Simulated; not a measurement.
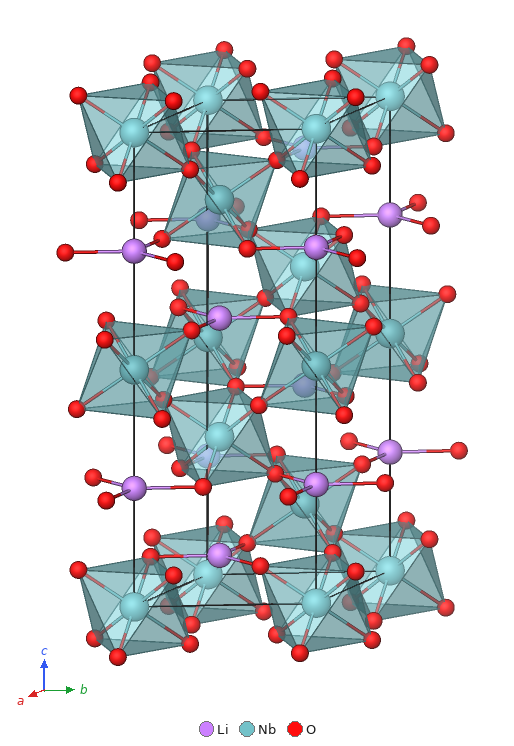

An orthographic polyhedral view of the structure, slightly off an axis. The edges of the conventional unit cell are marked. A few atoms beyond the faces are included. Cell: a = 5.18 Å, b = 5.18 Å, c = 13.69 Å, α = 90.00°, β = 90.00°, γ = 120.00°.

The structure was taken from a structure as deposited in the Crystallography Open Database. Earlier steps of the study may have refined or changed the cell and positions. It went into a calculation with the program.

Describe the arrangement of the atoms.

The solid is LiNbO3. It is rhombohedral (trigonal R), space group R-3c (No. 167). With Z = 6, the cell contains 6 Li, 6 Nb, 18 O. The polyhedra are NbO6 octahedra; they share corners. Li is linked to three O in a trigonal planar arrangement at about 2.0 Å. Each Nb has six O in an octahedral arrangement at about 2.0 Å. Each O has two Nb and one Li (about 2.0 Å to Nb, 2.0 Å to Li). The bonds build a three-dimensional framework.

Electronic-structure method: unnamed code, DFT r2SCAN, scalar-relativistic, plane waves, PAW. Parameters: 500 eV cutoff, k-points about 0.25 Å⁻¹ apart, Gaussian smearing of 0.02 eV, no spin polarisation.

What is the electronic character?

A semiconductor at this level, with a gap of 2.97 eV, indirect.

What does a Bader analysis give?

Li +0.91 e; Nb +2.92 e; O -1.28 e.

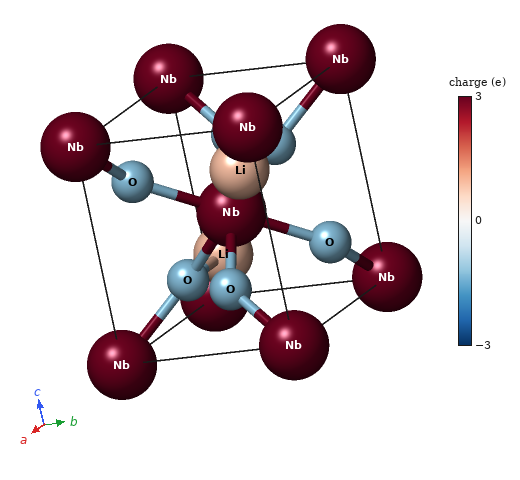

The atoms coloured by those charges. The run's cell of 10 atoms is drawn in a reduced setting, so axes and origin can differ from the first picture.

Does this geometry sit at a stationary point of the energy?

Yes. All forces vanish to within 0.01 eV/Å. The pressure is 0.0 GPa, close to zero.

Run time: a run of the r2SCAN single point behind this (10 atoms in its input) needed 97 s of wall time on 2 threads of Intel Xeon Platinum 8259CL (Skylake/Cascade Lake), with a peak memory of 0.94 GiB. Launch command: `dft run input.yaml --threads 2 --pin off --max-ram 5120MiB --backend cpu --events-out ev --progress --plain --runs-dir out`. The host was shared, so the time is rough. The program was a development build.
